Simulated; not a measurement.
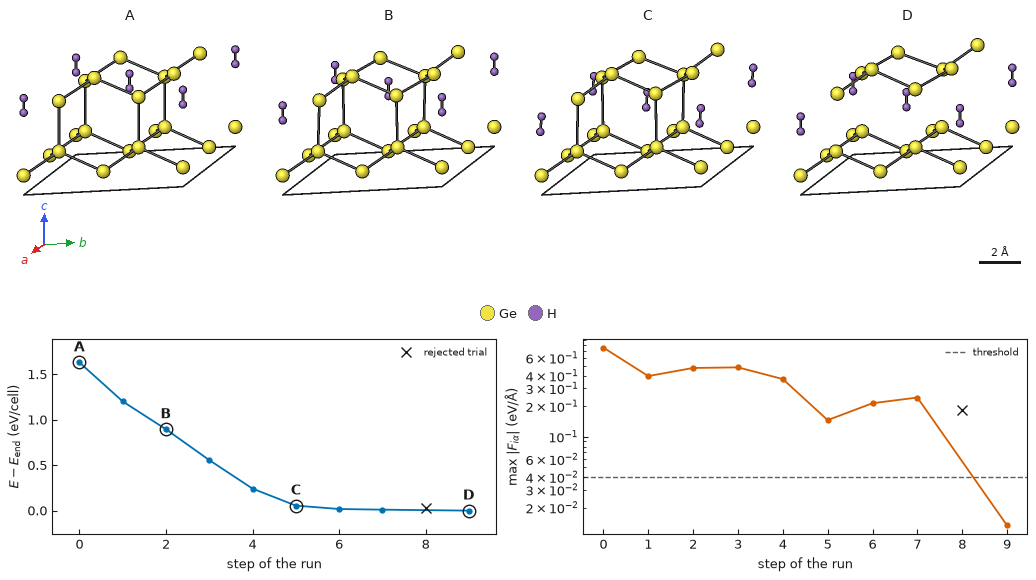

Frames of a constrained relaxation of a slab of composition Ge$_{4}$H (cut from the Fd-3m phase), marked on the history of the run. A ball-and-stick model of the cell of the calculation, outlined in the plane, without the vacuum (origin shifted), seen slightly off an axis.

Case: 2 H2 a cell, upright, over a hollow Ge-Ge site. The slab is the (1 1 1) face of Ge with H2 on it. 8 atoms are held fixed.

Theory: DFT PBE+D3(BJ), scalar-relativistic, plane waves, PAW.

Input
```yaml
crystal:
  lattice:
    - [8.0601468099, 0.0, 0.0]
    - [-4.0300734049, 6.9802918956, 0.0]
    - [0.0, 0.0, 22.863176445]
  atoms:
    - { symbol: Ge, position: [0.6666666667, 0.3333333333, 0.349907635] }
    - { symbol: Ge, position: [0.6666666667, 0.8333333333, 0.349907635] }
    - { symbol: Ge, position: [0.1666666667, 0.3333333333, 0.349907635] }
    - { symbol: Ge, position: [0.1666666667, 0.8333333333, 0.349907635] }
    - { symbol: Ge, position: [0.5, 0.5, 0.3858884312] }
    - { symbol: Ge, position: [0.5, 0.0, 0.3858884312] }
    - { symbol: Ge, position: [0.0, 0.5, 0.3858884312] }
    - { symbol: Ge, position: [0.0, 0.0, 0.3858884312] }
    - { symbol: Ge, position: [0.0, 0.5, 0.4992607467] }
    - { symbol: Ge, position: [0.0, 0.0, 0.4992607467] }
    - { symbol: Ge, position: [0.5, 0.5, 0.4992607467] }
    - { symbol: Ge, position: [0.5, 0.0, 0.4992607467] }
    - { symbol: Ge, position: [0.8333333333, 0.6666666667, 0.5333308007] }
    - { symbol: Ge, position: [0.8333333333, 0.1666666667, 0.5333308007] }
    - { symbol: Ge, position: [0.3333333333, 0.6666666667, 0.5333308007] }
    - { symbol: Ge, position: [0.3333333333, 0.1666666667, 0.5333308007] }
    - { symbol: H, position: [0.6666666667, 0.3333333333, 0.4913418845] }
    - { symbol: H, position: [0.6666666667, 0.3333333333, 0.5241457253] }
    - { symbol: H, position: [1.1666666667, 0.8333333333, 0.4913418845] }
    - { symbol: H, position: [1.1666666667, 0.8333333333, 0.5241457253] }
basis:
  ecutwfc: 420
kpoints:
  mp_grid: { grid: [3, 3, 1] }
hamiltonian:
  xc: pbe
  dispersion: d3bj
scf:
  occupations: { method: gaussian, width: 0.1 }
output:
  forces: true
  eigenvalues: true
  write_density: true
  write_potential: true
  elf: true
  volumetric_format: npy
relax:
  adjacent_minimum: "off"
  f_tol: 0.04
  max_steps: 100
  constraints: [{ sites: [0, 1, 2, 3, 4, 5, 6, 7] }]
efield:
  axis: 3
  dipole_correction: true
  ramp_width: 0.04
```

Run as
```bash
dft run input.yaml --threads 4 --pin off --max-ram 10240MiB --backend cpu --events-out ev --progress --plain --runs-dir out
```

Describe the path.

Answer. The largest moves, 0.97 Å, are those of H17 and H19. H17 goes along the normal (−c). By element the largest moves are H 0.97 Å, Ge 0.43 Å. The cell stays as it was. Some distances before and after: Ge6–Ge12 2.592 → 2.990 Å, Ge5–Ge11 2.592 → 2.956 Å, Ge10–Ge14 2.454 → 2.418 Å, H17–H18 0.750 → 0.775 Å. Among the angles between lasting bonds that change: Ge10–Ge16–Ge12 110.4° → 114.2°, Ge9–Ge15–Ge11 110.4° → 108.2°. After 8 accepted moves (9 points after the start) the energy has fallen by 1.631 eV per cell of the calculation. Largest force component left free by the constraints: 0.76 eV/Å at the start, 0.013 eV/Å at the end. The line search rejected the trial step at point 8 of the run, counted from 0. Cost: 4.7 min on 4 threads of Arm Neoverse V2, on a shared host, peak memory 3 GiB. From step 0 to 2: H atoms move most (0.40 Å), energy −0.736 eV per cell of the calculation. From step 2 to 5: H atoms move most (0.58 Å), energy −0.840 eV per cell of the calculation. From step 5 to 9: Ge atoms move most (0.26 Å), energy −55.2 meV per cell of the calculation.

```csv
step,"E − E(0), meV/atom","largest force component, eV/Å",note
0,0.00,0.7582,
1,-21.44,0.3971,
2,-36.78,0.4777,
3,-53.73,0.4842,
4,-69.43,0.3713,
5,-78.77,0.1460,
6,-80.64,0.2144,
7,-81.01,0.2440,
8,-80.31,0.1849,rejected
9,-81.53,0.0133,
```

Limits of the set-up: the periodic images lie only 8.1 Å apart, so the values are limited by the cell's size.
